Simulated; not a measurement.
**Al₄Ga₁₃N₁₅ (charge −2): geometry relaxation (part 2 of 3)**

Al₄Ga₁₃N₁₅ (defect cell, 32 atoms in the cell, total charge −2); DFT PBEsol, scalar-relativistic, plane waves, PAW, no spin polarisation; cutoff 420 eV, 2×2×2 k-mesh, Gaussian smearing of 0.01 eV. The structure derives from a Materials Project entry. It belongs to a series of runs on one base structure; here: Ga on a N site (e), charge -2, atoms relaxed at the host's cell.

### Output, continued
```
  k-point 1: bands = ["-6.3856", "-5.8921", "-5.8232", "-5.7020", "-5.6556", "-5.5811", "-5.5211", "-5.4658", "-5.4646", "-5.4182", "-5.4023", "-5.3254", "-5.3243", "-5.2709", "-5.2550", "-4.1461", "-4.1287", "-4.1237", "-4.1156", "-4.1133", "-4.0992", "-4.0770", "-4.0768", "-4.0747", "-4.0588", "-4.0555", "-4.0340", "-4.0339", "-4.0227", "-4.0150", "-3.9997", "-3.9912", "-3.9738", "-3.9616", "-3.9561", "-3.9529", "-3.9423", "-3.9339", "-3.9255", "-3.9081", "-3.9063", "-3.9006", "-3.8914", "-3.8802", "-3.8732", "-3.8537", "-3.8224", "-3.8206", "-3.7581", "-3.7205", "-3.6879", "-3.6769", "-3.6644", "-3.5962", "-3.5915", "-3.4736", "-3.4583", "-3.4429", "-3.4228", "-3.4045", "-3.3861", "-3.3652", "-3.3585", "-3.3223", "-3.2390", "-2.9510", "-2.8904", "-2.8857", "-2.6430", "-2.4883", "-2.4121", "-2.3297", "-2.2760", "-2.2689", "-2.1867", "-2.1202", "-2.0295", "-2.0155", "-2.0000", "-1.9612", "2.3973", "2.6544", "2.8462", "3.0668", "3.2602", "3.3703", "3.4767", "3.5318", "3.8624", "3.9077", "4.3288", "4.5137", "4.8124", "5.0065", "5.0106", "5.4214", "5.4422", "5.4771", "5.5902", "6.1599", "6.1646", "6.2221", "6.3363", "6.4614", "6.8805", "6.8840", "6.9399", "7.0534", "7.0671", "7.0676", "7.1334", "7.3946", "7.4110", "7.4261", "7.4911", "7.8560", "7.8903", "7.9414", "8.1205", "8.2310", "8.2715", "8.3419", "8.4186", "8.5577", "8.6338", "8.6392", "10.8470", "11.1304", "11.2329", "12.6615", "13.2888", "13.5795", "14.1817", "14.4804", "14.5097", "14.8422", "14.9656", "14.9667", "15.2752", "15.4933", "15.5476", "15.7166", "15.8603", "16.1169", "16.1499", "16.6565", "16.7886", "17.0374", "17.0614", "17.1912", "17.2908", "17.3151", "17.5122", "17.6265", "17.7884", "17.9082", "17.9697", "18.1848", "18.4918", "18.5218", "18.7754"]
--- Relaxed structure (4 steps of the walk, 4 accepted, 0 SCFs on fresh bases) ---
  F+E_penalty+E_count = -56432.16110833 eV   max|allowed force component| = 2.077e-2 eV/Å
  atoms:
    - { symbol: Al, position: [-0.008375330132989519, -0.008375330132989519, -0.009311084706009333] }
    - { symbol: Al, position: [0.5000000000000001, 0.5000000000000001, 0.03590699307660245] }
    - { symbol: Al, position: [0.5000000000000001, 0.00837533013298947, 0.49906424542698036] }
    - { symbol: Al, position: [0.00837533013298947, 0.5000000000000001, 0.49906424542698036] }
    - { symbol: Ga, position: [0.22063398097847167, 0.22063398097847167, 0.46906244313865003] }
    - { symbol: Ga, position: [0.7511276220918686, 0.7511276220918686, 0.5110623720738395] }
    - { symbol: Ga, position: [0.7511745627833046, 0.2596046971212576, 0.0010681148059469292] }
    - { symbol: Ga, position: [0.2596046971212576, 0.7511745627833046, 0.0010681148059469292] }
    - { symbol: Ga, position: [0.24887237790813155, 0.5, 0.2599347499819711] }
    - { symbol: Ga, position: [0.7403953028787424, -0.008430134337952977, 0.24146341768468932] }
    - { symbol: Ga, position: [0.7793660190215284, 0.5, 0.7484284621601784] }
    - { symbol: Ga, position: [0.24882543721669537, 0.008430134337952977, 0.7498935520226424] }
    - { symbol: Ga, position: [0.5, 0.24887237790813155, 0.2599347499819711] }
    - { symbol: Ga, position: [-0.008430134337952977, 0.7403953028787424, 0.24146341768468932] }
    - { symbol: Ga, position: [0.008430134337952977, 0.24882543721669537, 0.7498935520226424] }
    - { symbol: Ga, position: [0.5, 0.7793660190215284, 0.7484284621601784] }
    - { symbol: Ga, position: [0.5, 0.5, 0.7526512104969589] }
    - { symbol: N, position: [-0.0001958610316115661, -0.0001958610316115661, 0.7553318873621686] }
    - { symbol: N, position: [0.00019586103161155222, 0.5, 0.2555277483937801] }
    - { symbol: N, position: [0.5, 0.00019586103161155222, 0.2555277483937801] }
    - { symbol: N, position: [0.4999999999999999, 0.7660480637476959, 0.48976567736472] }
    - { symbol: N, position: [-0.018617284134343423, 0.24428653433988418, 0.489281407308488] }
    - { symbol: N, position: [0.018617284134343492, 0.7629038184742276, 0.00789869144283134] }
    - { symbol: N, position: [0.5000000000000001, 0.24795411199566972, 0.011630265871590828] }
    - { symbol: N, position: [0.7660480637476959, 0.4999999999999999, 0.48976567736472] }
    - { symbol: N, position: [0.24428653433988418, -0.018617284134343423, 0.489281407308488] }
    - { symbol: N, position: [0.24795411199566966, 0.5, 0.011630265871590828] }
    - { symbol: N, position: [0.7629038184742276, 0.018617284134343492, 0.00789869144283134] }
    - { symbol: N, position: [0.2339519362523042, 0.2339519362523042, 0.22371761361702405] }
    - { symbol: N, position: [0.7520458880043305, 0.7520458880043305, 0.2636761538759212] }
    - { symbol: N, position: [0.7557134656601157, 0.23709618152577236, 0.7449948729686037] }
    - { symbol: N, position: [0.23709618152577236, 0.7557134656601157, 0.7449948729686037] }
```

### Trajectory as extended XYZ (Å, eV, eV/Å), 4 frames, from step=1 to step=4
```
32
Lattice="-4.4676 4.4676 4.4676 4.4676 -4.4676 4.4676 4.4676 4.4676 -4.4676" Properties=species:S:1:pos:R:3:forces:R:3 step=1 energy=-56431.95680
Al   -0.0325   -0.0325   -0.0243    0.0057   0.0057   0.0366
Al    0.1670    0.1670    4.3006   -0.8807  -0.8807   0.8807
Al    0.0243    4.4351    0.0325   -0.0366   0.0057  -0.0057
Al    4.4351    0.0243    0.0325    0.0057  -0.0366  -0.0057
Ga    2.0913    2.0913   -0.1824    0.3034   0.3034   0.7225
Ga    2.2750    2.2750    4.4392   -0.0164  -0.0164  -0.1489
Ga   -2.1971    2.2128    4.5161    0.1399  -0.1838  -0.0114
Ga    2.2128   -2.1971    4.5161   -0.1838   0.1399  -0.0114
Ga    2.2750    0.0284    2.1926   -0.0164   0.1489   0.0164
Ga   -2.2548    4.4192    2.1971   -0.1838   0.0114  -0.1399
Ga    2.0913    4.6501    2.3763    0.3034  -0.7225  -0.3034
Ga    2.2705    4.4192   -2.2128    0.1399   0.0114   0.1838
Ga    0.0284    2.2750    2.1926    0.1489  -0.0164   0.0164
Ga    4.4192   -2.2548    2.1971    0.0114  -0.1838  -0.1399
Ga    4.4192    2.2705   -2.2128    0.0114   0.1399   0.1838
Ga    4.6501    2.0913    2.3763   -0.7225   0.3034  -0.3034
Ga    3.3206    3.3206    1.1470    0.4746   0.4746  -0.4746
N     3.3732    3.3732   -3.3784    0.0352   0.0352  -0.0384
N     3.3732   -1.0892    1.0945    0.0352   0.0384  -0.0352
N    -1.0892    3.3732    1.0945    0.0384   0.0352  -0.0352
N     3.3747    1.0258    3.4418    0.1575  -0.4716   0.4716
N     3.3680    1.0102   -1.1819    0.0475  -0.1668  -0.1607
N     3.3680   -3.2857    3.4574    0.0475   0.1607   0.1668
N    -1.0839    1.1482    3.3194   -0.0030   0.5465  -0.5465
N     1.0258    3.3747    3.4418   -0.4716   0.1575   0.4716
N     1.0102    3.3680   -1.1819   -0.1668   0.0475  -0.1607
N     1.1482   -1.0839    3.3194    0.5465  -0.0030  -0.5465
N    -3.2857    3.3680    3.4574    0.1607   0.0475   0.1668
N     1.0258    1.0258    1.0929   -0.4716  -0.4716  -0.1575
N     1.1482    1.1482    5.5516    0.5465   0.5465   0.0030
N     1.0102    5.6495    1.0996   -0.1668   0.1607  -0.0475
N     5.6495    1.0102    1.0996    0.1607  -0.1668  -0.0475
32
Lattice="-4.4676 4.4676 4.4676 4.4676 -4.4676 4.4676 4.4676 4.4676 -4.4676" Properties=species:S:1:pos:R:3:forces:R:3 step=2 energy=-56432.13472
Al   -0.0443   -0.0443   -0.0381    0.0646   0.0646   0.0893
Al    0.1531    0.1531    4.3145   -0.2100  -0.2100   0.2100
Al    0.0381    4.4233    0.0443   -0.0893   0.0646  -0.0646
Al    4.4233    0.0381    0.0443    0.0646  -0.0893  -0.0646
Ga    2.0987    2.0987   -0.1484   -0.0518  -0.0518   0.2424
Ga    2.2838    2.2838    4.4237   -0.0936  -0.0936   0.0200
Ga   -2.1904    2.2022    4.5141    0.0522  -0.0651  -0.0445
Ga    2.2022   -2.1904    4.5141   -0.0651   0.0522  -0.0445
Ga    2.2838    0.0440    2.1838   -0.0936  -0.0200   0.0936
Ga   -2.2655    4.4212    2.1904   -0.0651   0.0445  -0.0522
Ga    2.0987    4.6160    2.3690   -0.0518  -0.2424   0.0518
Ga    2.2773    4.4212   -2.2022    0.0522   0.0445   0.0651
Ga    0.0440    2.2838    2.1838   -0.0200  -0.0936   0.0936
Ga    4.4212   -2.2655    2.1904    0.0445  -0.0651  -0.0522
Ga    4.4212    2.2773   -2.2022    0.0445   0.0522   0.0651
Ga    4.6160    2.0987    2.3690   -0.2424  -0.0518   0.0518
Ga    3.3410    3.3410    1.1266    0.1855   0.1855  -0.1855
N     3.3725    3.3725   -3.3757    0.0180   0.0180  -0.0581
N     3.3725   -1.0919    1.0951    0.0180   0.0581  -0.0180
N    -1.0919    3.3725    1.0951    0.0581   0.0180  -0.0180
N     3.3822    1.0039    3.4637    0.0867  -0.0834   0.0834
N     3.3575    1.0121   -1.1821    0.0740  -0.0526  -0.0342
N     3.3575   -3.2855    3.4556    0.0740   0.0342   0.0526
N    -1.0676    1.1653    3.3024   -0.1065   0.2281  -0.2281
N     1.0039    3.3822    3.4637   -0.0834   0.0867   0.0834
N     1.0121    3.3575   -1.1821   -0.0526   0.0740  -0.0342
N     1.1653   -1.0676    3.3024    0.2281  -0.1065  -0.2281
N    -3.2855    3.3575    3.4556    0.0342   0.0740   0.0526
N     1.0039    1.0039    1.0854   -0.0834  -0.0834  -0.0867
N     1.1653    1.1653    5.5353    0.2281   0.2281   0.1065
N     1.0121    5.6497    1.1101   -0.0526   0.0342  -0.0740
N     5.6497    1.0121    1.1101    0.0342  -0.0526  -0.0740
32
Lattice="-4.4676 4.4676 4.4676 4.4676 -4.4676 4.4676 4.4676 4.4676 -4.4676" Properties=species:S:1:pos:R:3:forces:R:3 step=3 energy=-56432.15755
Al   -0.0439   -0.0439   -0.0367    0.0152   0.0152   0.0250
Al    0.1543    0.1543    4.3133   -0.0037  -0.0037   0.0037
Al    0.0367    4.4238    0.0439   -0.0250   0.0152  -0.0152
Al    4.4238    0.0367    0.0439    0.0152  -0.0250  -0.0152
Ga    2.0965    2.0965   -0.1309   -0.0520  -0.0520   0.0588
Ga    2.2828    2.2828    4.4232   -0.0215  -0.0215   0.0620
Ga   -2.1890    2.2010    4.5108   -0.0025  -0.0141   0.0015
Ga    2.2010   -2.1890    4.5108   -0.0141  -0.0025   0.0015
Ga    2.2828    0.0445    2.1848   -0.0215  -0.0620   0.0215
Ga   -2.2666    4.4244    2.1890   -0.0141  -0.0015   0.0025
Ga    2.0965    4.5985    2.3712   -0.0520  -0.0588   0.0520
Ga    2.2786    4.4244   -2.2010   -0.0025  -0.0015   0.0141
Ga    0.0445    2.2828    2.1848   -0.0620  -0.0215   0.0215
Ga    4.4244   -2.2666    2.1890   -0.0015  -0.0141   0.0025
Ga    4.4244    2.2786   -2.2010   -0.0015  -0.0025   0.0141
Ga    4.5985    2.0965    2.3712   -0.0588  -0.0520   0.0520
Ga    3.3538    3.3538    1.1138    0.0423   0.0423  -0.0423
N     3.3729    3.3729   -3.3768    0.0112   0.0112  -0.0275
N     3.3729   -1.0908    1.0947    0.0112   0.0275  -0.0112
N    -1.0908    3.3729    1.0947    0.0275   0.0112  -0.0112
N     3.3788    0.9975    3.4701    0.0315   0.0372  -0.0372
N     3.3585    1.0129   -1.1803    0.0387  -0.0164  -0.0017
N     3.3585   -3.2874    3.4547    0.0387   0.0017   0.0164
N    -1.0696    1.1748    3.2928   -0.0361   0.0463  -0.0463
N     0.9975    3.3788    3.4701    0.0372   0.0315  -0.0372
N     1.0129    3.3585   -1.1803   -0.0164   0.0387  -0.0017
N     1.1748   -1.0696    3.2928    0.0463  -0.0361  -0.0463
N    -3.2874    3.3585    3.4547    0.0017   0.0387   0.0164
N     0.9975    0.9975    1.0888    0.0372   0.0372  -0.0315
N     1.1748    1.1748    5.5372    0.0463   0.0463   0.0361
N     1.0129    5.6479    1.1091   -0.0164   0.0017  -0.0387
N     5.6479    1.0129    1.1091    0.0017  -0.0164  -0.0387
32
Lattice="-4.4676 4.4676 4.4676 4.4676 -4.4676 4.4676 4.4676 4.4676 -4.4676" Properties=species:S:1:pos:R:3:forces:R:3 step=4 energy=-56432.16111
Al   -0.0416   -0.0416   -0.0332   -0.0025  -0.0025   0.0031
Al    0.1604    0.1604    4.3072    0.0033   0.0033  -0.0033
Al    0.0332    4.4260    0.0416   -0.0031  -0.0025   0.0025
Al    4.4260    0.0332    0.0416   -0.0025  -0.0031   0.0025
Ga    2.0956    2.0956   -0.1242    0.0024   0.0024   0.0170
Ga    2.2832    2.2832    4.4283   -0.0059  -0.0059   0.0150
Ga   -2.1914    2.2009    4.5110   -0.0044  -0.0120   0.0083
Ga    2.2009   -2.1914    4.5110   -0.0120  -0.0044   0.0083
Ga    2.2832    0.0393    2.1844   -0.0059  -0.0150   0.0059
Ga   -2.2667    4.4242    2.1914   -0.0120  -0.0083   0.0044
Ga    2.0956    4.5918    2.3720    0.0024  -0.0170  -0.0024
Ga    2.2762    4.4242   -2.2009   -0.0044  -0.0083   0.0120
Ga    0.0393    2.2832    2.1844   -0.0150  -0.0059   0.0059
Ga    4.4242   -2.2667    2.1914   -0.0083  -0.0120   0.0044
Ga    4.4242    2.2762   -2.2009   -0.0083  -0.0044   0.0120
Ga    4.5918    2.0956    2.3720   -0.0170   0.0024  -0.0024
Ga    3.3626    3.3626    1.1051   -0.0023  -0.0023   0.0023
N     3.3745    3.3745   -3.3763    0.0069   0.0069   0.0074
N     3.3745   -1.0913    1.0931    0.0069  -0.0074  -0.0069
N    -1.0913    3.3745    1.0931   -0.0074   0.0069  -0.0069
N     3.3767    0.9995    3.4681   -0.0072   0.0208  -0.0208
N     3.3605    1.0114   -1.1777   -0.0012  -0.0046  -0.0114
N     3.3605   -3.2899    3.4563   -0.0012   0.0114   0.0046
N    -1.0741    1.1780    3.2896    0.0153   0.0141  -0.0141
N     0.9995    3.3767    3.4681    0.0208  -0.0072  -0.0208
N     1.0114    3.3605   -1.1777   -0.0046  -0.0012  -0.0114
N     1.1780   -1.0741    3.2896    0.0141   0.0153  -0.0141
N    -3.2899    3.3605    3.4563    0.0114  -0.0012   0.0046
N     0.9995    0.9995    1.0909    0.0208   0.0208   0.0072
N     1.1780    1.1780    5.5417    0.0141   0.0141  -0.0153
N     1.0114    5.6453    1.1071   -0.0046   0.0114   0.0012
N     5.6453    1.0114    1.1071    0.0114  -0.0046   0.0012
```

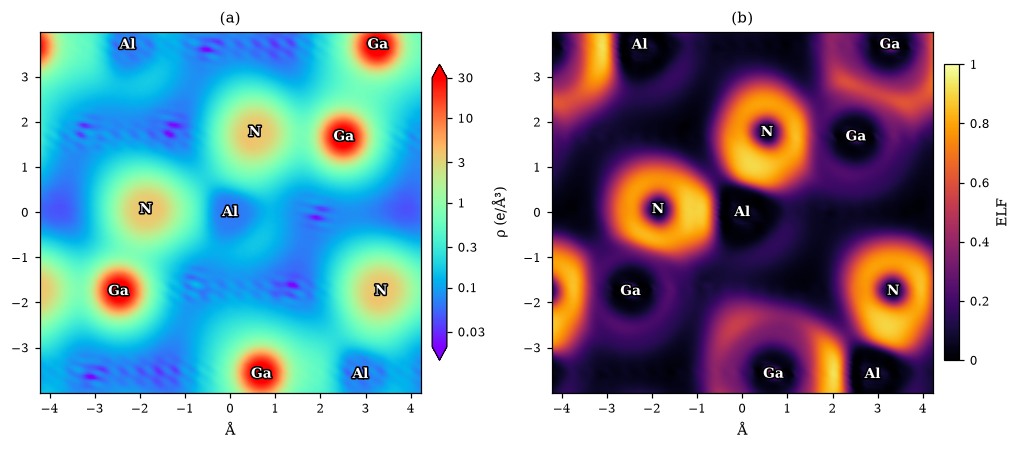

**Figure 1.** (a) valence charge density (pseudo); (b) electron localisation function on the (11̄0) plane of the calculation cell. Al–N (1.85 Å): ρ is about 0.74 e/Å³ halfway; the ELF peaks at about 0.90 between the atoms (a shared but strongly polarised pair). Ga–N (1.91 Å): ρ is about 0.8 e/Å³ halfway; the ELF is about 0.45 at the midpoint. Ga–Ga (2.17 Å): the density is about 0.65 e/Å³ at the midpoint; the ELF is about 0.55 at the midpoint. Al–N (1.90 Å): ρ is about 0.69 e/Å³ halfway; the ELF peaks at about 0.90 between the atoms, which marks a shared but strongly polarised pair. Ga–N (1.97 Å): the density is about 0.71 e/Å³ at the midpoint; the ELF is about 0.45 at the midpoint. Away from the nuclei the density in this plane falls to 0.009 e/Å³ at its lowest. The plotted fields are those of the smooth pseudo-waves, so they aren't physical inside the PAW spheres.

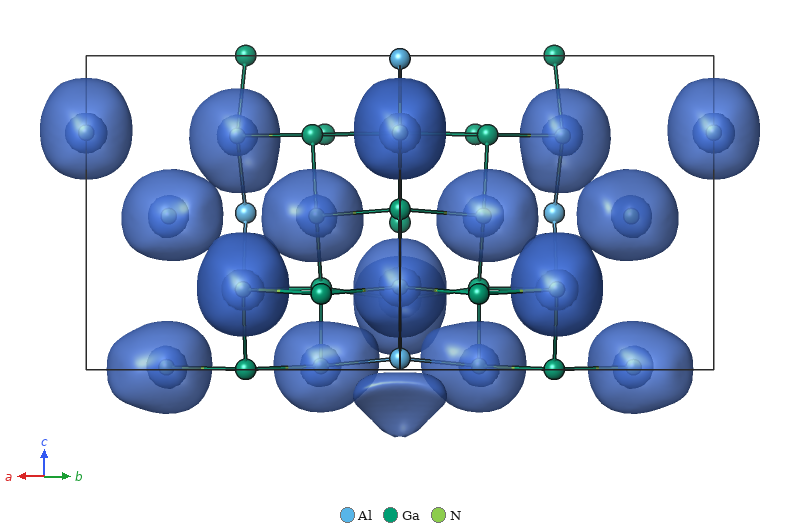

**Figure 2.** Isosurface of the electron localisation function at 0.65 (blue), seen along [110]. Core shells and regions of very low density are left out. Sticks mark near contacts. The outline is the calculation cell. Ga–N (1.91 Å): the ELF is about 0.50 at the midpoint.

This output came from the following input.

The PBEsol relaxation behind this (32 atoms in its input) took 30 s of wall time on 4 threads of Arm Neoverse V1, with a peak memory of 0.89 GiB. The command was `dft run input.yaml --threads 4 --pin off --max-ram 10240MiB --backend cpu --events-out ev --progress --plain --runs-dir out`. The machine was shared with other jobs. The program was a development build.
